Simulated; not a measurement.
# TiSi2 (Cmcm): further runs

The runs below take TiSi2 through relaxation of cell and atoms, with r2SCAN.

Everything below comes from runs of the program. Logs are shortened: lines on timing, memory, paths and dates and some standing lists are left out, and cuts for length are marked.

## Step 1: The structure

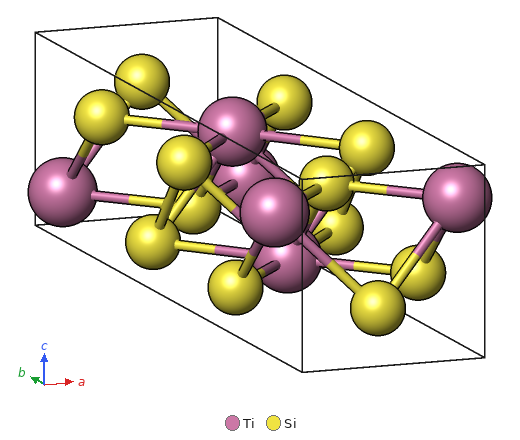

The structure, seen slightly off an axis (titanium pink, silicon yellow).

The cell comes from a database or a generator and needn't be the stable form of this composition.

## Step 2: Relaxation of cell and atoms, r2SCAN

File input.yaml:

```yaml
crystal:
  lattice:
    - [1.765105025, -6.759281535, 0.0]
    - [1.765105025, 6.759281535, 0.0]
    - [0.0, 0.0, 3.56517397]
  atoms:
    - { symbol: Ti, position: [0.10311808, 0.89688192, 0.25] }
    - { symbol: Ti, position: [0.89688192, 0.10311808, 0.75] }
    - { symbol: Si, position: [0.75031482, 0.24968518, 0.25] }
    - { symbol: Si, position: [0.24968518, 0.75031482, 0.75] }
    - { symbol: Si, position: [0.44174855, 0.55825145, 0.25] }
    - { symbol: Si, position: [0.55825145, 0.44174855, 0.75] }
hamiltonian:
  xc: r2scan
  pseudopotentials: { kind: paw }
kpoints:
  mp_grid: { grid: [8, 8, 8] }
scf:
  occupations: { method: fermi_dirac, width: 0.05 }
output:
  forces: true
  stress: true
  eigenvalues: true
relax:
  f_tol: 0.01
  max_steps: 40
  cell: { stress_tol: 0.05 }
```

Potentials or basis: built-in PAW.

Started as:

```console
dft run input.yaml --threads 2 --pin off --max-ram 5632MiB --backend cpu --events-out ev --progress --plain --runs-dir out
```

Standard output:

```text
Warning: RAYON_NUM_THREADS=2 ignored (pool sized by the plan → 2); use --threads N
Engine: dft, aarch64-unknown-linux-gnu
Pseudopotentials: kind: paw
Pseudopotential: Ti, paw, valence charge 12, recommended cutoff 500 eV (meta_gga), Ti.paw
Pseudopotential: Si, paw, valence charge 4, recommended cutoff 500 eV (meta_gga), Si.paw
Functional definition: r2SCAN
  parameter k0 = 0.174
  parameter k1 = 0.065
  parameter a1 = 4.9479
  exchange = r2scan_x(k0 = k0, k1 = k1, a1 = a1)
  correlation = r2scan_c
Crystal: 6 atoms, lattice volume = 85.071 Å³
Basis set: ecut = 500 eV, 2175 PW (Γ), exchange–correlation on 216×216×108 points (64 copies of the dense FFT grid, shifted against one another)
Bands: 26, of which v1, the nominal top of the filled ones, is band 20 counted from 1 (19 counted from 0)
Symmetry: 8 space group operations
Space group: Cmcm (ITA 63), of the structure as read, at distance tolerance 4.4e-5 Å
k-points: 105 of 512
Non-local potential: Ti, projectors of the file, l = 0: 3, l = 1: 2, l = 2: 3, l = 3: 1
Non-local potential: Si, projectors of the file, l = 0: 2, l = 1: 2, l = 2: 2
PAW form: soft (Blöchl's): semilocal exchange-correlation on the pseudo side does not see the compensation charge
PAW frozen core: Ti, regenerated for the run's functional (the file was generated under x = pbe(κ = 0.804, μ = 0.2195149727645171), c = pbe(β = 0.06672455060314922))
PAW frozen core: Si, regenerated for the run's functional (the file was generated under x = pbe(κ = 0.804, μ = 0.2195149727645171), c = pbe(β = 0.06672455060314922))
PAW one-centre angular grid: Ti, 590 points (default); XC on 160 Gauss nodes
PAW one-centre angular grid: Si, 302 points (default); XC on 160 Gauss nodes
Initial density: superposition of atomic densities (neutral atoms: chi_scale 0, normalization atom), corrected by the library's trained network
Initial wavefunctions: pseudopotential atomic-orbital guess
Functional: x = r2scan, c = r2scan; τ floored in thin density (d = 2e-4 eV/Å³)
SCF iter   1: F=—  HF=-7568.191257 eV  |F-HF|=—  |Δ(HF+E_count)|=         —  Δρ=8.75e-3  dr2=4.57e-2  dr2_τ=5.60e-2  ethr=1.77e-3  ⟨swp⟩=6.3  Hψ=14027  notcnv=0
preconditioner: auto → Kerker (q_TF=auto, 2.406 Å⁻¹)  [metal: Δε(μ)=0.041 eV  Ē_g=6.958 eV  σ=0.050 eV  W_gap=0.20  n_scr=18 (ndim 8)  ℏωp=19.7 eV  f_vac=0.000  D(μ)=1.30/eV (n_scr^D=2)]
SCF iter   2: F=—  HF=-7568.327662 eV  |F-HF|=—  |Δ(HF+E_count)|=   1.36e-1  Δρ=4.30e-3  dr2=1.37e-2  dr2_τ=7.99e-4  ethr=1.14e-4  ⟨swp⟩=2.3  Hψ=6265  notcnv=0  defer=27
SCF iter   3: F=—  HF=-7568.328814 eV  |F-HF|=—  |Δ(HF+E_count)|=   1.15e-3  Δρ=2.49e-3  dr2=4.32e-3  dr2_τ=7.16e-5  ethr=3.42e-5  ⟨swp⟩=1.0  Hψ=2704  notcnv=0  defer=27
SCF iter   4: F=—  HF=-7568.329256 eV  |F-HF|=—  |Δ(HF+E_count)|=   4.42e-4  Δρ=2.44e-4  dr2=4.15e-5  dr2_τ=1.44e-6  ethr=1.08e-5  ⟨swp⟩=2.1  Hψ=3944  notcnv=0  defer=27
SCF iter   5: F=—  HF=-7568.329233 eV  |F-HF|=—  |Δ(HF+E_count)|=   2.27e-5  Δρ=5.05e-5  dr2=2.29e-6  dr2_τ=7.57e-8  ethr=1.04e-7  ⟨swp⟩=2.4  Hψ=4441  notcnv=0  defer=27
SCF iter   6: F=—  HF=-7568.329234 eV  |F-HF|=—  |Δ(HF+E_count)|=   7.53e-7  Δρ=1.15e-5  dr2=1.33e-7  dr2_τ=3.19e-9  ethr=5.73e-9  ⟨swp⟩=2.0  Hψ=3920  notcnv=0  defer=27
SCF iter   7: F=-7568.329234 eV  HF=-7568.329234 eV  |F-HF|=1.15e-9  |Δ(HF+E_count)|=   6.27e-8  Δρ=2.92e-6  dr2=6.69e-9  dr2_τ=4.16e-10  ethr=2.50e-10  ⟨swp⟩=5.8  Hψ=10947  notcnv=0
SCF 1 converged in 7 iterations: F = -7568.329234 eV  dr2 = 6.69e-9
relax step   1: F+E_penalty+E_count = -7568.32923427 eV  Δ(F+E_penalty+E_count) = +0.000e0 eV  max|allowed force component| = 2.208e-2 eV/Å  Δτ_max = 0.0000 Å  P = -0.154 GPa  Ω = 85.071 Å³  (7 SCF iters, dr2 threshold 1.00e-7 eV, accepted)
Crystal: 6 atoms, lattice volume = 84.937 Å³
Initial density: handed on by an earlier stage of this run
Initial wavefunctions: those handed on with the density
iter 1 solved again at ethr=2.08e-7 eV; its pass at ethr=3.10e-3 eV (dr2=8.31e-5 eV) is discarded
SCF iter   1: F=—  HF=-7568.329247 eV  |F-HF|=—  |Δ(HF+E_count)|=         —  Δρ=2.25e-4  dr2=8.15e-5  dr2_τ=1.51e-4  ethr=2.08e-7  ⟨swp⟩=2.0  Hψ=13570  notcnv=0
preconditioner: auto → Kerker (q_TF=auto, 2.406 Å⁻¹)  [metal: Δε(μ)=0.002 eV  Ē_g=6.914 eV  σ=0.050 eV  W_gap=0.01  n_scr=18 (ndim 8)  ℏωp=19.7 eV  f_vac=0.000  D(μ)=1.30/eV (n_scr^D=2)]
SCF iter   2: F=—  HF=-7568.329382 eV  |F-HF|=—  |Δ(HF+E_count)|=   1.35e-4  Δρ=1.04e-4  dr2=2.45e-5  dr2_τ=8.88e-7  ethr=2.04e-7  ⟨swp⟩=2.0  Hψ=4402  notcnv=0
SCF iter   3: F=—  HF=-7568.329380 eV  |F-HF|=—  |Δ(HF+E_count)|=   1.91e-6  Δρ=5.93e-5  dr2=8.10e-6  dr2_τ=7.21e-8  ethr=6.14e-8  ⟨swp⟩=1.5  Hψ=2830  notcnv=0
SCF iter   4: F=-7568.329379 eV  HF=-7568.329379 eV  |F-HF|=2.15e-8  |Δ(HF+E_count)|=   9.94e-7  Δρ=1.11e-5  dr2=8.96e-8  dr2_τ=9.22e-9  ethr=2.79e-10  ⟨swp⟩=4.5  Hψ=12081  notcnv=0
SCF 2 converged in 4 iterations: F = -7568.329379 eV  dr2 = 8.96e-8
relax step   2: F+E_penalty+E_count = -7568.32937927 eV  Δ(F+E_penalty+E_count) = -1.450e-4 eV  max|allowed force component| = 1.134e-2 eV/Å  Δτ_max = 0.0018 Å  P = +0.033 GPa  Ω = 84.937 Å³  energy of the carried Pulay correction = +3.272e-5 eV  (4 SCF iters, dr2 threshold 1.12e-7 eV, accepted)
Crystal: 6 atoms, lattice volume = 84.950 Å³
iter 1 solved again at ethr=3.19e-8 eV; its pass at ethr=3.10e-3 eV (dr2=1.28e-5 eV) is discarded
SCF iter   1: F=—  HF=-7568.329376 eV  |F-HF|=—  |Δ(HF+E_count)|=         —  Δρ=6.65e-5  dr2=1.26e-5  dr2_τ=3.10e-5  ethr=3.19e-8  ⟨swp⟩=2.1  Hψ=12195  notcnv=0
preconditioner: auto → Kerker (q_TF=auto, 2.406 Å⁻¹)  [metal: Δε(μ)=0.004 eV  Ē_g=6.913 eV  σ=0.050 eV  W_gap=0.02  n_scr=18 (ndim 8)  ℏωp=19.7 eV  f_vac=0.000  D(μ)=1.31/eV (n_scr^D=2)]
SCF iter   2: F=—  HF=-7568.329393 eV  |F-HF|=—  |Δ(HF+E_count)|=   1.70e-5  Δρ=3.62e-5  dr2=5.37e-6  dr2_τ=1.64e-8  ethr=3.15e-8  ⟨swp⟩=2.4  Hψ=4704  notcnv=0
SCF iter   3: F=—  HF=-7568.329392 eV  |F-HF|=—  |Δ(HF+E_count)|=   8.63e-7  Δρ=1.13e-5  dr2=8.80e-8  dr2_τ=9.10e-9  ethr=1.34e-8  ⟨swp⟩=2.0  Hψ=3486  notcnv=0
SCF iter   4: F=-7568.329392 eV  HF=-7568.329392 eV  |F-HF|=1.09e-9  |Δ(HF+E_count)|=  7.58e-10  Δρ=5.31e-6  dr2=2.02e-8  dr2_τ=7.48e-10  ethr=6.06e-11  ⟨swp⟩=4.1  Hψ=8879  notcnv=0
SCF 3 converged in 4 iterations: F = -7568.329392 eV  dr2 = 2.02e-8
relax step   3: F+E_penalty+E_count = -7568.32939241 eV  Δ(F+E_penalty+E_count) = -1.313e-5 eV  max|allowed force component| = 3.334e-3 eV/Å  Δτ_max = 0.0005 Å  P = +0.007 GPa  Ω = 84.950 Å³  energy of the carried Pulay correction = +2.957e-5 eV  (4 SCF iters, dr2 threshold 2.42e-8 eV, accepted)
Initial wavefunctions: pseudopotential atomic-orbital guess (no wavefunctions were taken with the density)
iter 1 solved again at ethr=6.42e-8 eV; its pass at ethr=3.10e-3 eV (dr2=2.57e-5 eV) is discarded
SCF iter   1: F=—  HF=-7568.329403 eV  |F-HF|=—  |Δ(HF+E_count)|=         —  Δρ=5.99e-6  dr2=2.14e-8  dr2_τ=8.65e-9  ethr=6.42e-8  ⟨swp⟩=3.1  Hψ=20578  notcnv=0
SCF iter   2: F=—  HF=-7568.329361 eV  |F-HF|=—  |Δ(HF+E_count)|=   4.22e-5  Δρ=3.56e-6  dr2=1.03e-8  dr2_τ=6.48e-10  ethr=5.35e-11  ⟨swp⟩=2.3  Hψ=4556  notcnv=0
SCF iter   3: F=—  HF=-7568.329361 eV  |F-HF|=—  |Δ(HF+E_count)|=   2.33e-9  Δρ=9.06e-7  dr2=1.42e-9  dr2_τ=7.07e-11  ethr=2.58e-11  ⟨swp⟩=2.9  Hψ=4609  notcnv=0
SCF iter   4: F=—  HF=-7568.329361 eV  |F-HF|=—  |Δ(HF+E_count)|=  6.37e-11  Δρ=4.80e-7  dr2=2.02e-10  dr2_τ=1.59e-11  ethr=3.55e-12  ⟨swp⟩=2.6  Hψ=4346  notcnv=0
SCF iter   5: F=-7568.329361 eV  HF=-7568.329361 eV  |F-HF|=1.18e-11  |Δ(HF+E_count)|=  1.82e-12  Δρ=1.50e-7  dr2=3.28e-11  dr2_τ=1.53e-12  ethr=1.00e-12  ⟨swp⟩=4.7  Hψ=9617  notcnv=0
SCF 4 converged in 5 iterations: F = -7568.329361 eV  dr2 = 3.28e-11
relax step   4: F+E_penalty+E_count = -7568.32936085 eV  Δ(F+E_penalty+E_count) = +3.156e-5 eV  max|allowed force component| = 3.340e-3 eV/Å  Δτ_max = 0.0000 Å  P = +0.006 GPa  Ω = 84.950 Å³  stress off target by 1.48e-2 GPa  SCF on the basis re-selected at this cell (its energy is not comparable with the rows above)  (5 SCF iters)
basis re-selected at this cell: Δ(F+E_penalty+E_count) = +3.156e-5 eV, ΔP = -0.000 GPa vs the last step (what re-selecting the basis moved, of the pressure what is left beyond the Pulay correction that the steps carried, after the strain that the cell walked since its last selection, with what the two solves' SCF thresholds leave and, on support functions, any second-order correction that the steps lacked; it is no measure of the basis error at this ecutwfc). This SCF's stress stands 1.48e-2 GPa from its target on what of the cell is left free (relax.cell.stress_tol is 5.00e-2 GPa) and its largest allowed force component is 3.34e-3 eV/Å (relax.f_tol is 1.00e-2 eV/Å): within both
SCF converged after 5 iterations
Free energy (F): -7568.329361 eV
Harris-Foulkes:  -7568.329361 eV  (|F-HF|=1.18e-11)
Internal energy: -7568.318282 eV  (E = F + TS)
E sigma→0 (E₀):  -7568.323821 eV
Entropy (-TS):   -0.011079 eV (-1.847 meV/atom)
Fermi energy:    13.054612 eV
--- Per-component energies (eV) ---
  E_band       = -254.277243
  E_kinetic    = 721.481069
  E_local      = -2058.986730  (includes V_loc(G=0)·N_el)
  E_nonlocal   = 113.411765
  E_hartree    = 895.735608
  E_xc         = -399.387525
  E_vxc        = -476.473746  (∫ρ·V_xc dr)
  E_paw        = -4192.410752  (= ΣΔE_a)
  E_vpaw       = -372.085876  (= ΣTr[D̂ρ^β])
  E_aug_tail   = 0.000217  (compensation charges beyond the density's cutoff)
  E_vtau       = 26.905060  (kinetic-family band-sum trace: ∫τ·v_τ [+ j·A + Jᵃ·Aᵃ] dr)
  E_ewald      = -2647.349288
  E_core_change = -0.812646  (= ΣΔE_core)
  E_smearing   = -0.011079  (= −TS)
  E_closure    = -0.000000  (closes the sum)
  Σ components = -7568.329361   (vs F -7568.329361, Δ=0.00e0)
--- Forces (eV/Å), atoms counted from 1 ---
  atom   1  Ti     0.00000000     0.00072178     0.00000000
  atom   2  Ti     0.00000000    -0.00072178     0.00000000
  atom   3  Si     0.00000000    -0.00032451     0.00000000
  atom   4  Si     0.00000000     0.00032451     0.00000000
  atom   5  Si     0.00000000     0.00334005     0.00000000
  atom   6  Si     0.00000000    -0.00334005     0.00000000
  max |Σ_I F_I| component: 0.00e0 eV/Å
--- Stress (GPa, compression-positive) ---
        0.004659       0.000000       0.000000
        0.000000       0.014822       0.000000
        0.000000       0.000000      -0.000521
  P = ⅓ Tr σ = 0.0063 GPa (0.063 kbar)
--- Band table (eV; the first three rows and the last of 105) ---
  k-point 0: bands = ["-46.1881", "-46.1782", "-21.4941", "-21.4453", "-21.4387", "-21.4312", "-21.4110", "-21.4011", "-0.8306", "1.5352", "3.9518", "9.5242", "9.7034", "9.8835", "10.2283", "10.3627", "10.7558", "10.8118", "10.8558", "13.5084", "13.8897", "13.9480", "13.9939", "14.4212", "14.5920", "15.2420"]
  k-point 1: bands = ["-46.1871", "-46.1780", "-21.4915", "-21.4507", "-21.4439", "-21.4308", "-21.4200", "-21.4004", "-0.6344", "1.7005", "4.1282", "7.8163", "8.9212", "9.9928", "10.2883", "10.7405", "10.8583", "10.9005", "11.4430", "13.1331", "13.5039", "13.7331", "14.4631", "14.9912", "15.1131", "15.1158"]
  k-point 2: bands = ["-46.1847", "-46.1777", "-21.4888", "-21.4760", "-21.4401", "-21.4370", "-21.4301", "-21.4033", "-0.0534", "2.1944", "4.5092", "6.0176", "7.2352", "9.6849", "10.2662", "10.6797", "11.0702", "11.0916", "12.5708", "12.6004", "13.2725", "13.4335", "14.5590", "15.0332", "15.2042", "15.4486"]
  k-point 104: bands = ["-46.1792", "-46.1792", "-21.5095", "-21.5095", "-21.4319", "-21.4319", "-21.4229", "-21.4229", "2.5984", "2.5984", "3.2056", "3.2056", "9.2106", "9.2106", "9.4436", "9.4436", "10.8238", "10.8238", "12.0871", "12.0871", "13.6161", "13.6161", "14.9194", "14.9194", "15.6886", "15.6886"]
--- Relaxed structure (3 steps of the walk, 3 accepted, 1 SCFs on fresh bases) ---
  F+E_penalty+E_count = -7568.32936085 eV   max|allowed force component| = 3.340e-3 eV/Å   (the final SCF, on the basis selected at the relaxed cell)
  cell:  # Å, volume = 84.9496 Å³
    - [1.7646915825112401, -6.75218649729806, 0.0]
    - [1.7646915825112401, 6.75218649729806, 0.0]
    - [0.0, 0.0, 3.5646600576255976]
  atoms:
    - { symbol: Ti, position: [0.10314147307463173, 0.8968585269253683, 0.25] }
    - { symbol: Ti, position: [0.8968585269253683, 0.10314147307463173, 0.75] }
    - { symbol: Si, position: [0.7503489399668724, 0.24965106003312793, 0.25] }
    - { symbol: Si, position: [0.24965106003312793, 0.7503489399668724, 0.75] }
    - { symbol: Si, position: [0.44159071385816717, 0.5584092861418328, 0.25] }
    - { symbol: Si, position: [0.5584092861418328, 0.44159071385816717, 0.75] }
```

Run time: 58 s. Hardware: 2 threads of Arm Neoverse V2, shared host; peak memory 0.9 GiB.

What came out:

```
Free energy                            : -7568.3294 eV
Relaxed volume                         : 14.16 Å³/atom
Relaxed cell                           : a = 6.979 Å, b = 6.979 Å, c = 3.565 Å, α = 90.00°, β = 90.00°, γ = 150.71°
Space group after relaxing (to 0.05 Å) : Cmcm (No. 63)
Energy gained by relaxing              : 0.0 meV/atom
Ionic steps                            : 4
Pressure after relaxing                : 0.0 GPa
Largest force after relaxing           : 0.003 eV/Å
Band gap on the k mesh                 : none (metal or under the smearing width)
```

Forces in eV/Å, atoms in the order of the input:
```
Ti   0.000  0.001  0.000
Ti   0.000 -0.001  0.000
Si   0.000  0.000  0.000
Si   0.000  0.000  0.000
Si   0.000  0.003  0.000
Si   0.000 -0.003  0.000
```

The path:
| step | energy change (eV) | largest force (eV/Å) | volume (Å³) |
| --- | --- | --- | --- |
| 1 | 0.0000 | 0.0221 | 85.07 |
| 2 | -0.0001 | 0.0113 | 84.94 |
| 3 | -0.0002 | 0.0033 | 84.95 |
| 4 | -0.0001 | 0.0033 | 84.95 |

Final structure:
```xyz
6
Lattice="1.7647 -6.7522 0.0000 1.7647 6.7522 0.0000 0.0000 0.0000 3.5647" Properties=species:S:1:pos:R:3 pbc="T T T"
Ti    1.7647    5.3593    0.8912
Ti    1.7647   -5.3593    2.6735
Si    1.7647   -3.3808    0.8912
Si    1.7647    3.3808    2.6735
Si    1.7647    0.7888    0.8912
Si    1.7647   -0.7888    2.6735
```

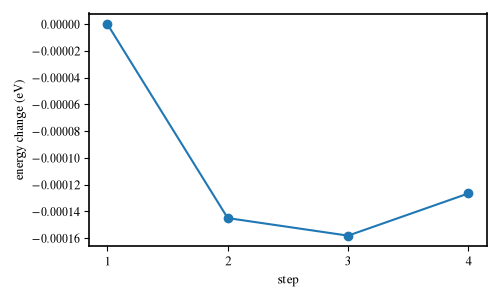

Energy along the run.

Caveat: the plane-wave basis is chosen anew once the cell has moved, so the energies of steps on either side of that aren't comparable; the PAW data sets come from PBE, with cores solved anew for the run's functional, which leaves a small shift of forces and pressure.

## Step 3: Relaxation of cell and atoms, r2SCAN, target pressure 2 GPa, at which the enthalpy is minimised

input.yaml, as its differences from that of step 2:

```diff
@@ -23,2 +23,6 @@
   eigenvalues: true
+  write_density: true
+  write_potential: true
+  elf: true
+  volumetric_format: npy
 relax:
@@ -26,2 +30,2 @@
   max_steps: 40
-  cell: { stress_tol: 0.05 }
+  cell: { stress_tol: 0.05, p_target: 2.0 }
```

Potentials or basis: built-in PAW.

Started as:

```console
dft run input.yaml --threads 2 --pin off --max-ram 5632MiB --backend cpu --events-out ev --progress --plain --runs-dir out
```

Wall time 64 s (2 threads of Arm Neoverse V2, shared host); peak memory 0.89 GiB.

The run converged. Its results:

```
Free energy                                            : -7568.3217 eV
Relaxed volume                                         : 13.95 Å³/atom
Relaxed cell                                           : a = 6.930 Å, b = 6.930 Å, c = 3.552 Å, α = 90.00°, β = 90.00°, γ = 150.62°
Space group after relaxing (to 0.05 Å)                 : Cmcm (No. 63)
Energy change on relaxing (the enthalpy is what falls) : +1.3 meV/atom
Ionic steps                                            : 4
Pressure after relaxing                                : 2.0 GPa
Band gap on the k mesh                                 : none (metal or under the smearing width)
```

Stress tensor (GPa, compression positive):
```
2.05 0.00 0.00
0.00 1.95 0.00
0.00 0.00 2.03
```

Step by step:
| step | energy change (eV) | largest force (eV/Å) | volume (Å³) |
| --- | --- | --- | --- |
| 1 | 0.0000 | 0.0221 | 85.07 |
| 2 | 0.0094 | 0.0160 | 83.56 |
| 3 | 0.0073 | 0.0020 | 83.70 |
| 4 | 0.0076 | 0.0019 | 83.70 |

Final structure:
```
Ti Si
1.0
     1.75741   -6.70385    0.00000
     1.75741    6.70385    0.00000
     0.00000    0.00000    3.55216
Ti Si
2 4
Direct
  0.10281 0.89719 0.25000
  0.89719 0.10281 0.75000
  0.75038 0.24962 0.25000
  0.24962 0.75038 0.75000
  0.44117 0.55883 0.25000
  0.55883 0.44117 0.75000
```

Levels at points of the mesh, in eV from the Fermi level:
```
              k point  band 17  band 18  band 19  band 20  band 21  band 22  band 23  band 24
   (0.00, 0.00, 0.00)    -2.31    -2.28    -2.19     0.44     0.84     0.95     0.96     1.36
  (0.00, 0.00, -0.50)    -1.75    -1.75    -0.07    -0.07     0.95     0.95     1.52     1.52
  (0.00, -0.50, 0.00)    -1.87    -1.57    -0.68    -0.67    -0.60     1.31     1.66     1.87
 (0.00, -0.50, -0.50)    -3.50    -3.50    -2.70    -2.70     1.94     1.94     2.16     2.16
 (-0.50, -0.50, 0.00)    -2.71    -2.18    -1.24     0.35     0.67     0.74     0.95     1.44
(-0.50, -0.50, -0.50)    -2.28    -2.28    -0.99    -0.99     0.61     0.61     1.89     1.89
```

The maps below are laid out on the conventional cell.

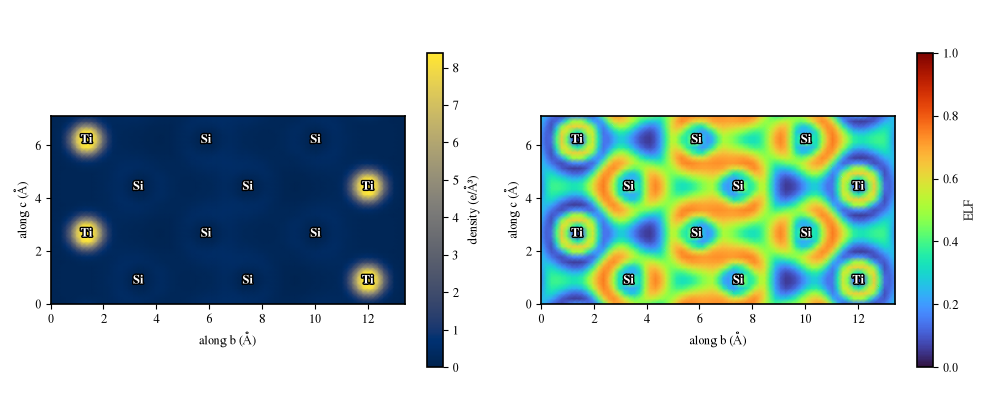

Density (left) and ELF (right) in the bc plane at x = 0.000 (fractional), which holds Ti and Si. Only atoms in the plane are labelled; the density scale stops at 8.39 e/Å³. Both are smooth PAW fields of the valence electrons: close to the nuclei they are not physical.

ELF peaks at 0.78 beside Si, off the lines to its neighbours, 1.0 Å from Si; 0.77 on the Si–Si line, 1.0 Å from Si; 0.74 on the Si–Ti line, 1.0 Å from Si.

Caveat: the plane-wave basis is chosen anew once the cell has moved, so the energies of steps on either side of that aren't comparable; the PAW data sets come from PBE, with cores solved anew for the run's functional, which leaves a small shift of forces and pressure.

(Continued in part 2 of 2.)
